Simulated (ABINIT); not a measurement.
Run report: Al, geometry relaxation (part 3 of 3)

Continued. System: Al (2 atoms in the cell). Method: Kohn-Sham DFT of a periodic cell, LDA, PseudoDojo NC SR LDA v0.4.1 standard, no spin polarisation (ABINIT 10.8.3); cutoff 598.65 eV, 8×8×4 k-mesh, fermi-dirac of 0.05 eV. The structure derives from a Materials Project entry.

Geometry of the input (Å; fractional positions):
```
2.8125  0.0000  0.0000
-1.4062  2.4357  0.0000
0.0000  0.0000  4.8669
Al 0.3333  0.6667  0.2500
Al 0.6667  0.3333  0.7500
```

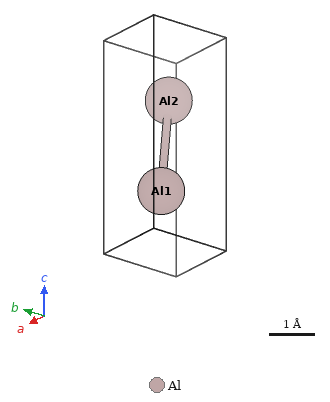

**Figure 1.** The geometry at step 3 of the log (ball-and-stick view of the cell of the calculation, seen at an oblique angle; atoms are numbered from 1 in the order of the input).

**The program's output, continued**
```
 Cartesian coordinates (xcart) [bohr]
  3.24844292002667E-11  2.99035684324083E+00  2.30833309883235E+00
  2.58972499264563E+00  1.49517842162041E+00  6.92499929649705E+00
 Reduced coordinates (xred)
  3.33333333333333E-01  6.66666666666667E-01  2.50000000000000E-01
  6.66666666666667E-01  3.33333333333333E-01  7.50000000000000E-01
 Cartesian forces (fcart) [Ha/bohr]; max,rms= 3.24919E-30 1.87592E-30 (free atoms)
 -3.24919300169168E-30  3.52962560440296E-41 -0.00000000000000E+00
  3.24919300169168E-30 -3.52962560440296E-41 -0.00000000000000E+00
 Gradient of E wrt nuclear positions in reduced coordinates (gred)
  1.68290326447149E-29 -8.41451632235746E-30 -0.00000000000000E+00
 -1.68290326447149E-29  8.41451632235746E-30 -0.00000000000000E+00
 Scale of Primitive Cell (acell) [bohr]
  5.17944998525878E+00  5.17944998523113E+00  9.23333239532940E+00
 Real space primitive translations (rprimd) [bohr]
  5.17944998525878E+00  0.00000000000000E+00  0.00000000000000E+00
 -2.58972499258066E+00  4.48553526486124E+00  0.00000000000000E+00
  0.00000000000000E+00  0.00000000000000E+00  9.23333239532940E+00
 Unitary Cell Volume (ucvol) [Bohr^3]=  2.14514369558569E+02
 Angles (23,13,12)= [degrees]
  9.00000000000000E+01  9.00000000000000E+01  1.19999999999554E+02
 Lengths [Bohr]
  5.17944998525878E+00  5.17944998523113E+00  9.23333239532940E+00
 Stress tensor in cartesian coordinates (strten) [Ha/bohr^3]
 -1.60091192153450E-06 -1.60974411008204E-15  0.00000000000000E+00
 -1.60974411008204E-15 -1.60091192128356E-06  0.00000000000000E+00
  0.00000000000000E+00  0.00000000000000E+00 -1.05028169048813E-05
 Total energy (etotal) [Ha]= -4.72115897983843E+00

 Difference of energy with previous step (new-old):
           Absolute (Ha)=-1.23953E-05
           Relative     =-2.62547E-06

--- Iteration: ( 6/50) Internal Cycle: (1/1)
--------------------------------------------------------------------------------

---SELF-CONSISTENT-FIELD CONVERGENCE--------------------------------------------

--- !BeginCycle
iteration_state: {dtset: 1, itime: 6, icycle: 1, }
solver: {iscf: 7, nstep: 80, nline: 4, wfoptalg: 0, }
tolerances: {tolvrs: 1.00E-12, }
...

     iter   Etot(hartree)      deltaE(h)  residm     vres2
 ETOT  1  -4.7211595469124    -4.721E+00 2.739E-08 1.056E-05
 ETOT  2  -4.7211595488564    -1.944E-09 5.402E-09 2.341E-07
 ETOT  3  -4.7211595488935    -3.707E-11 1.376E-09 1.047E-09
 ETOT  4  -4.7211595488936    -1.164E-13 1.976E-09 1.453E-12
 ETOT  5  -4.7211595488936    -2.665E-14 5.939E-10 7.362E-15

 At SCF step    5       vres2   =  7.36E-15 < tolvrs=  1.00E-12 =>converged.

 Cartesian components of stress tensor (hartree/bohr^3)
  sigma(1 1)= -1.43876053E-06  sigma(3 2)=  0.00000000E+00
  sigma(2 2)= -1.43876053E-06  sigma(3 1)=  0.00000000E+00
  sigma(3 3)= -8.28381949E-06  sigma(2 1)= -1.61041308E-15

--- !ResultsGS
iteration_state: {dtset: 1, itime: 6, icycle: 1, }
comment   : Summary of ground state results
lattice_vectors:
- [  5.1796217,   0.0000000,   0.0000000, ]
- [ -2.5898109,   4.4856840,   0.0000000, ]
- [  0.0000000,   0.0000000,   9.2358409, ]
lattice_lengths: [   5.17962,    5.17962,    9.23584, ]
lattice_angles: [ 90.000,  90.000, 120.000, ] # degrees, (23, 13, 12)
lattice_volume:   2.1458688E+02
convergence: {deltae: -2.665E-14, res2:  7.362E-15, residm:  5.939E-10, diffor: null, }
etotal    :  -4.72115955E+00
entropy   :   0.00000000E+00
fermie    :   2.92390371E-01
cartesian_stress_tensor: # hartree/bohr^3
- [ -1.43876053E-06,  -1.61041308E-15,   0.00000000E+00, ]
- [ -1.61041308E-15,  -1.43876053E-06,   0.00000000E+00, ]
- [  0.00000000E+00,   0.00000000E+00,  -8.28381949E-06, ]
pressure_GPa:   1.0946E-01
xred      :
- [  3.3333E-01,   6.6667E-01,   2.5000E-01, Al]
- [  6.6667E-01,   3.3333E-01,   7.5000E-01, Al]
cartesian_forces: # hartree/bohr
- [ -3.24908526E-30,   3.52952051E-41,  -0.00000000E+00, ]
- [  3.24908526E-30,  -3.52952051E-41,  -0.00000000E+00, ]
force_length_stats: {min:   3.24908526E-30, max:   3.24908526E-30, mean:   3.24908526E-30, }
...

 Integrated electronic density in atomic spheres:
 ------------------------------------------------
 Atom  Sphere_radius  Integrated_density
    1        2.00000          0.91768620
    2        2.00000          0.91768620

---OUTPUT-----------------------------------------------------------------------

 Cartesian coordinates (xcart) [bohr]
  3.24856874593839E-11  2.99045600296421E+00  2.30896022697470E+00
  2.58981086748511E+00  1.49522800148210E+00  6.92688068092409E+00
 Reduced coordinates (xred)
  3.33333333333333E-01  6.66666666666667E-01  2.50000000000000E-01
  6.66666666666667E-01  3.33333333333333E-01  7.50000000000000E-01
 Cartesian forces (fcart) [Ha/bohr]; max,rms= 3.24909E-30 1.87586E-30 (free atoms)
 -3.24908526257800E-30  3.52952050701813E-41 -0.00000000000000E+00
  3.24908526257800E-30 -3.52952050701813E-41 -0.00000000000000E+00
 Gradient of E wrt nuclear positions in reduced coordinates (gred)
  1.68290326447149E-29 -8.41451632235746E-30 -0.00000000000000E+00
 -1.68290326447149E-29  8.41451632235746E-30 -0.00000000000000E+00
 Scale of Primitive Cell (acell) [bohr]
  5.17962173493774E+00  5.17962173491009E+00  9.23584090789879E+00
 Real space primitive translations (rprimd) [bohr]
  5.17962173493774E+00  0.00000000000000E+00  0.00000000000000E+00
 -2.58981086742014E+00  4.48568400444631E+00  0.00000000000000E+00
  0.00000000000000E+00  0.00000000000000E+00  9.23584090789879E+00
 Unitary Cell Volume (ucvol) [Bohr^3]=  2.14586879462525E+02
 Angles (23,13,12)= [degrees]
  9.00000000000000E+01  9.00000000000000E+01  1.19999999999554E+02
 Lengths [Bohr]
  5.17962173493774E+00  5.17962173491009E+00  9.23584090789879E+00
 Stress tensor in cartesian coordinates (strten) [Ha/bohr^3]
 -1.43876052576041E-06 -1.61041308168813E-15  0.00000000000000E+00
 -1.61041308168813E-15 -1.43876052550936E-06  0.00000000000000E+00
  0.00000000000000E+00  0.00000000000000E+00 -8.28381949365557E-06
 Total energy (etotal) [Ha]= -4.72115954889360E+00

 Difference of energy with previous step (new-old):
           Absolute (Ha)=-5.69055E-07
           Relative     =-1.20533E-07

--- Iteration: ( 7/50) Internal Cycle: (1/1)
--------------------------------------------------------------------------------

---SELF-CONSISTENT-FIELD CONVERGENCE--------------------------------------------

--- !BeginCycle
iteration_state: {dtset: 1, itime: 7, icycle: 1, }
solver: {iscf: 7, nstep: 80, nline: 4, wfoptalg: 0, }
tolerances: {tolvrs: 1.00E-12, }
...

     iter   Etot(hartree)      deltaE(h)  residm     vres2
 ETOT  1  -4.7211605066808    -4.721E+00 1.418E-08 1.300E-04
 ETOT  2  -4.7211605288616    -2.218E-08 1.198E-09 3.198E-06
 ETOT  3  -4.7211605293262    -4.646E-10 4.696E-10 1.536E-08
 ETOT  4  -4.7211605293283    -2.061E-12 7.419E-10 2.088E-11
 ETOT  5  -4.7211605293283    -1.954E-14 1.524E-10 1.119E-13

 At SCF step    5       vres2   =  1.12E-13 < tolvrs=  1.00E-12 =>converged.

 Cartesian components of stress tensor (hartree/bohr^3)
  sigma(1 1)= -1.12499197E-09  sigma(3 2)=  0.00000000E+00
  sigma(2 2)= -1.12499171E-09  sigma(3 1)=  0.00000000E+00
  sigma(3 3)= -3.59013964E-08  sigma(2 1)= -1.62132068E-15

--- !ResultsGS
iteration_state: {dtset: 1, itime: 7, icycle: 1, }
comment   : Summary of ground state results
lattice_vectors:
- [  5.1806957,   0.0000000,   0.0000000, ]
- [ -2.5903479,   4.4866141,   0.0000000, ]
- [  0.0000000,   0.0000000,   9.2453354, ]
lattice_lengths: [   5.18070,    5.18070,    9.24534, ]
lattice_angles: [ 90.000,  90.000, 120.000, ] # degrees, (23, 13, 12)
lattice_volume:   2.1489657E+02
convergence: {deltae: -1.954E-14, res2:  1.119E-13, residm:  1.524E-10, diffor: null, }
etotal    :  -4.72116053E+00
entropy   :   0.00000000E+00
fermie    :   2.91980455E-01
cartesian_stress_tensor: # hartree/bohr^3
- [ -1.12499197E-09,  -1.62132068E-15,   0.00000000E+00, ]
- [ -1.62132068E-15,  -1.12499171E-09,   0.00000000E+00, ]
- [  0.00000000E+00,   0.00000000E+00,  -3.59013964E-08, ]
pressure_GPa:   3.7415E-04
xred      :
- [  3.3333E-01,   6.6667E-01,   2.5000E-01, Al]
- [  6.6667E-01,   3.3333E-01,   7.5000E-01, Al]
cartesian_forces: # hartree/bohr
- [ -4.87261755E-30,   8.43962117E-30,  -9.31979678E-28, ]
- [  4.87261755E-30,  -8.43962117E-30,   9.31979678E-28, ]
force_length_stats: {min:   9.32030627E-28, max:   9.32030627E-28, mean:   9.32030627E-28, }
...

 Integrated electronic density in atomic spheres:
 ------------------------------------------------
 Atom  Sphere_radius  Integrated_density
    1        2.00000          0.91481499
    2        2.00000          0.91481499

---OUTPUT-----------------------------------------------------------------------

 Cartesian coordinates (xcart) [bohr]
  3.24919047480678E-11  2.99107607670990E+00  2.31133385159329E+00
  2.59034786710110E+00  1.49553803835495E+00  6.93400155477988E+00
 Reduced coordinates (xred)
  3.33333333333333E-01  6.66666666666667E-01  2.50000000000000E-01
  6.66666666666667E-01  3.33333333333333E-01  7.50000000000000E-01
 Cartesian forces (fcart) [Ha/bohr]; max,rms= 9.31980E-28 5.38108E-28 (free atoms)
 -4.87261755222883E-30  8.43962116637231E-30 -9.31979677898367E-28
  4.87261755222883E-30 -8.43962116637231E-30  9.31979677898367E-28
 Gradient of E wrt nuclear positions in reduced coordinates (gred)
  2.52435489670724E-29 -5.04870979341448E-29  8.61646471409404E-27
 -2.52435489670724E-29  5.04870979341448E-29 -8.61646471409404E-27
 Scale of Primitive Cell (acell) [bohr]
  5.18069573416971E+00  5.18069573414205E+00  9.24533540637317E+00
 Real space primitive translations (rprimd) [bohr]
  5.18069573416971E+00  0.00000000000000E+00  0.00000000000000E+00
 -2.59034786703612E+00  4.48661411506485E+00  0.00000000000000E+00
  0.00000000000000E+00  0.00000000000000E+00  9.24533540637317E+00
 Unitary Cell Volume (ucvol) [Bohr^3]=  2.14896566312523E+02
 Angles (23,13,12)= [degrees]
  9.00000000000000E+01  9.00000000000000E+01  1.19999999999554E+02
 Lengths [Bohr]
  5.18069573416971E+00  5.18069573414205E+00  9.24533540637317E+00
 Stress tensor in cartesian coordinates (strten) [Ha/bohr^3]
 -1.12499196628290E-09 -1.62132068188671E-15  0.00000000000000E+00
 -1.62132068188671E-15 -1.12499171363669E-09  0.00000000000000E+00
  0.00000000000000E+00  0.00000000000000E+00 -3.59013963764675E-08
 Total energy (etotal) [Ha]= -4.72116052932828E+00

 Difference of energy with previous step (new-old):
           Absolute (Ha)=-9.80435E-07
           Relative     =-2.07668E-07

 At Broyd/MD step   7, gradients are converged :
  max grad (force/stress) = 3.5901E-06 < tolmxf= 2.0000E-05 ha/bohr (free atoms)

================================================================================

 ----iterations are completed or convergence reached----

 Mean square residual over all n,k,spin=   11.393E-13; max=  15.236E-11
 reduced coordinates (array xred) for    2 atoms
       0.333333333333      0.666666666667      0.250000000000
       0.666666666667      0.333333333333      0.750000000000
 rms dE/dt=  4.9748E-27; max dE/dt=  8.6165E-27; dE/dt below (all hartree)
    1       0.000000000000     -0.000000000000      0.000000000000
    2      -0.000000000000      0.000000000000     -0.000000000000

 cartesian coordinates (angstrom) at end:
    1      0.00000000001719     1.58280929479824     1.22310520022206
    2      1.37075305865116     0.79140464739912     3.66931560066617

 cartesian forces (hartree/bohr) at end:
    1     -0.00000000000000     0.00000000000000    -0.00000000000000
    2      0.00000000000000    -0.00000000000000     0.00000000000000
 frms,max,avg= 5.3810813E-28 9.3197968E-28   0.000E+00  0.000E+00  0.000E+00 h/b

 cartesian forces (eV/Angstrom) at end:
    1     -0.00000000000000     0.00000000000000    -0.00000000000000
    2      0.00000000000000    -0.00000000000000     0.00000000000000
 frms,max,avg= 2.7670633E-26 4.7924322E-26   0.000E+00  0.000E+00  0.000E+00 e/A
 length scales=  5.180695734170  5.180695734142  9.245335406373 bohr
              =  2.741506117285  2.741506117270  4.892420800888 angstroms
 Fermi (or HOMO) energy (hartree) =   0.29198   Average Vxc (hartree)=  -0.36969
 Eigenvalues (hartree) for nkpt=  30  k points:
 kpt#   1, nband=  7, wtk=  0.00391, kpt=  0.0000  0.0000  0.0000 (reduced coord)
  -0.12589    0.08841    0.10346    0.68638    0.72209    0.74021    0.74021
      occupation numbers for kpt#   1
   2.00000    2.00000    2.00000    0.00000    0.00000    0.00000    0.00000
 prteigrs : prtvol=0 or 1, do not print more k-points.

--- !EnergyTerms
iteration_state     : {dtset: 1, itime: 7, icycle: 1, }
comment             : Components of total free energy in Hartree
kinetic             :  1.76252255199436E+00
hartree             :  8.94429364671869E-03
xc                  : -2.24408796910198E+00
Ewald energy        : -5.46114683134440E+00
psp_core            :  3.20744872244744E-02
local_psp           :  3.23977254545701E-01
non_local_psp       :  8.56892547844219E-01
internal            : -4.72082366519091E+00
'-kT*entropy'       : -3.36864137372961E-04
total_energy        : -4.72116052932828E+00
total_energy_eV     : -1.28469322692832E+02
band_energy         :  7.56202540003200E-01
...

 Cartesian components of stress tensor (hartree/bohr^3)
  sigma(1 1)= -1.12499197E-09  sigma(3 2)=  0.00000000E+00
  sigma(2 2)= -1.12499171E-09  sigma(3 1)=  0.00000000E+00
  sigma(3 3)= -3.59013964E-08  sigma(2 1)= -1.62132068E-15

-Cartesian components of stress tensor (GPa)         [Pressure=  3.7415E-04 GPa]
- sigma(1 1)= -3.30984064E-05  sigma(3 2)=  0.00000000E+00
- sigma(2 2)= -3.30983989E-05  sigma(3 1)=  0.00000000E+00
- sigma(3 3)= -1.05625555E-03  sigma(2 1)= -4.77009013E-11

== END DATASET(S) ==============================================================
================================================================================

 -outvars: echo values of variables after computation  --------
            acell      5.1806957342E+00  5.1806957341E+00  9.2453354064E+00 Bohr
           etotal     -4.7211605293E+00
            fcart     -4.8726175522E-30  8.4396211664E-30 -9.3197967790E-28
                       4.8726175522E-30 -8.4396211664E-30  9.3197967790E-28
            rprim      1.0000000000E+00  0.0000000000E+00  0.0000000000E+00
                      -4.9999999999E-01  8.6602540379E-01  0.0000000000E+00
                       0.0000000000E+00  0.0000000000E+00  1.0000000000E+00
           strten     -1.1249919663E-09 -1.1249917136E-09 -3.5901396376E-08
                       0.0000000000E+00  0.0000000000E+00 -1.6213206819E-15
           xangst      1.7193975520E-11  1.5828092948E+00  1.2231052002E+00
                       1.3707530587E+00  7.9140464740E-01  3.6693156007E+00
             xred      3.3333333333E-01  6.6666666667E-01  2.5000000000E-01
                       6.6666666667E-01  3.3333333333E-01  7.5000000000E-01
 Calculation completed.
```

**Trajectory as extended XYZ (Å, eV, eV/Å), 7 frames, from step=0 to step=6**
```
2
Lattice="2.8125 0.0000 0.0000 -1.4062 2.4357 0.0000 0.0000 0.0000 4.8669" Properties=species:S:1:pos:R:3:forces:R:3 step=0 energy=-128.43552
Al    0.0000    1.6238    1.2167    0.0000   0.0000   0.0000
Al    1.4062    0.8119    3.6501    0.0000   0.0000   0.0000
2
Lattice="2.7972 0.0000 0.0000 -1.3986 2.4225 0.0000 0.0000 0.0000 4.8660" Properties=species:S:1:pos:R:3:forces:R:3 step=1 energy=-128.44684
Al    0.0000    1.6150    1.2165    0.0000   0.0000   0.0000
Al    1.3986    0.8075    3.6495    0.0000   0.0000   0.0000
2
Lattice="2.6699 0.0000 0.0000 -1.3349 2.3122 0.0000 0.0000 0.0000 4.8996" Properties=species:S:1:pos:R:3:forces:R:3 step=2 energy=-128.42682
Al    0.0000    1.5414    1.2249    0.0000   0.0000   0.0000
Al    1.3349    0.7707    3.6747    0.0000   0.0000   0.0000
2
Lattice="2.7471 0.0000 0.0000 -1.3736 2.3791 0.0000 0.0000 0.0000 4.8823" Properties=species:S:1:pos:R:3:forces:R:3 step=3 energy=-128.46894
Al    0.0000    1.5860    1.2206    0.0000   0.0000   0.0000
Al    1.3736    0.7930    3.6617    0.0000   0.0000   0.0000
2
Lattice="2.7408 0.0000 0.0000 -1.3704 2.3736 0.0000 0.0000 0.0000 4.8861" Properties=species:S:1:pos:R:3:forces:R:3 step=4 energy=-128.46928
Al    0.0000    1.5824    1.2215    0.0000   0.0000   0.0000
Al    1.3704    0.7912    3.6646    0.0000   0.0000   0.0000
2
Lattice="2.7409 0.0000 0.0000 -1.3705 2.3737 0.0000 0.0000 0.0000 4.8874" Properties=species:S:1:pos:R:3:forces:R:3 step=5 energy=-128.46930
Al    0.0000    1.5825    1.2218    0.0000   0.0000   0.0000
Al    1.3705    0.7912    3.6655    0.0000   0.0000   0.0000
2
Lattice="2.7415 0.0000 0.0000 -1.3708 2.3742 0.0000 0.0000 0.0000 4.8924" Properties=species:S:1:pos:R:3:forces:R:3 step=6 energy=-128.46932
Al    0.0000    1.5828    1.2231    0.0000   0.0000   0.0000
Al    1.3708    0.7914    3.6693    0.0000   0.0000   0.0000
```

**Key numbers**

| quantity | value |
| --- | --- |
| outcome | converged |
| space group (tolerance 0.01 Å) | P6₃/mmc (194) |
| electrons treated | 6 |
| free energy | −128.4693 eV |
| gap on the k-point mesh | none (metallic) |
| pressure | 0.00 GPa |
| final volume | 31.84 Å³ |
| largest force (length of the vector) at the end | under 0.001 eV/Å |
| final cell | a = 2.742 Å, b = 2.742 Å, c = 4.892 Å, α = 90.00°, β = 90.00°, γ = 120.00° |
| hardware | 4 threads of Arm Neoverse V1, 24 GiB of memory available, shared host |
